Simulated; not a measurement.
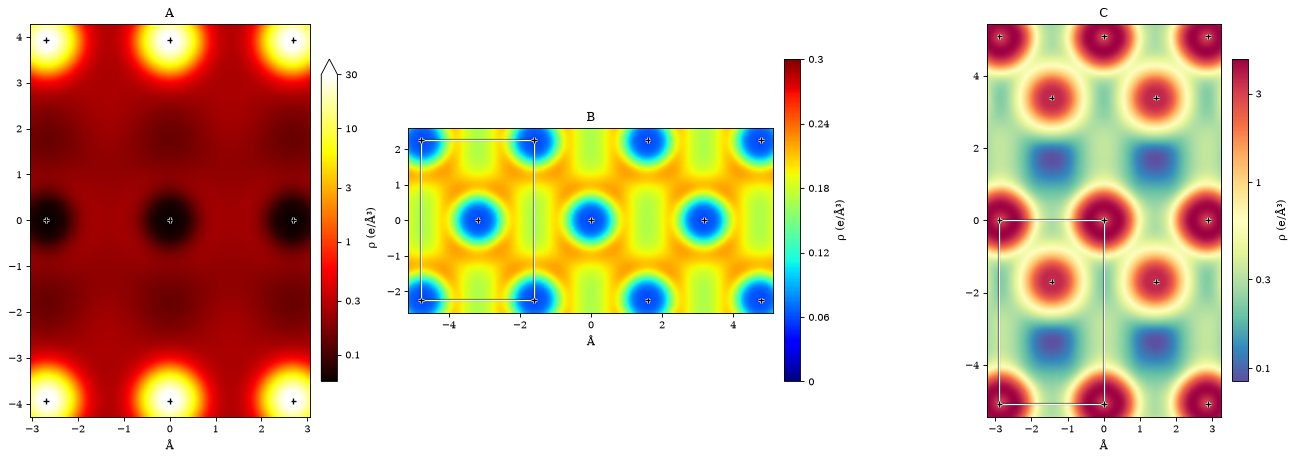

The valence charge density (pseudo) of 3 systems, each on a plane through atoms (crosses mark nuclei in the plane).

All numbers below come from DFT r2SCAN, scalar-relativistic, plane waves, PAW.

System 1: TaN, the (110) plane of the conventional cell. Space group P-6m2.

System 2: Al₃Fe, the (010) plane of the conventional cell. Space group P4/mmm; spin-polarised.

System 3: Al, the (101) plane of the conventional cell. Space group Im-3m; a cell that goes back to a database of computed crystals (as listed there, or changed since), not necessarily the ambient phase; computed without spin polarisation.

```
CELL_PARAMETERS angstrom
3.18874 0.00000 0.00000
0.00000 3.18874 0.00000
0.00000 0.00000 3.18874
ATOMIC_POSITIONS crystal
Al 0.00000 0.00000 0.00000
Al 0.50000 0.50000 0.50000
```

Question: Which map belongs to which system?

Answer: Panel A is system 2, Al₃Fe: the plane holds Al and Fe. Al–Al (2.70 Å): ρ at the midpoint is about 0.24 e/Å³. Panel B is system 3, Al: the plane holds Al. Al–Al (2.76 Å): the density is about 0.21 e/Å³ at the midpoint. Panel C is system 1, TaN: the plane holds Ta and N. Ta–N (2.23 Å): the density is about 0.54 e/Å³ at the midpoint.

Wall-clock times: r2SCAN single point (2 atoms), 25 s; r2SCAN cell relaxation (2 runs), 7 s to 5.5 min each. They ran on one thread of Intel Xeon Platinum 8488C (Sapphire Rapids) or virtual AMD Turin (Zen 5). Each time covers all that its run computed. The hosts were shared with other jobs. The program was a development build.
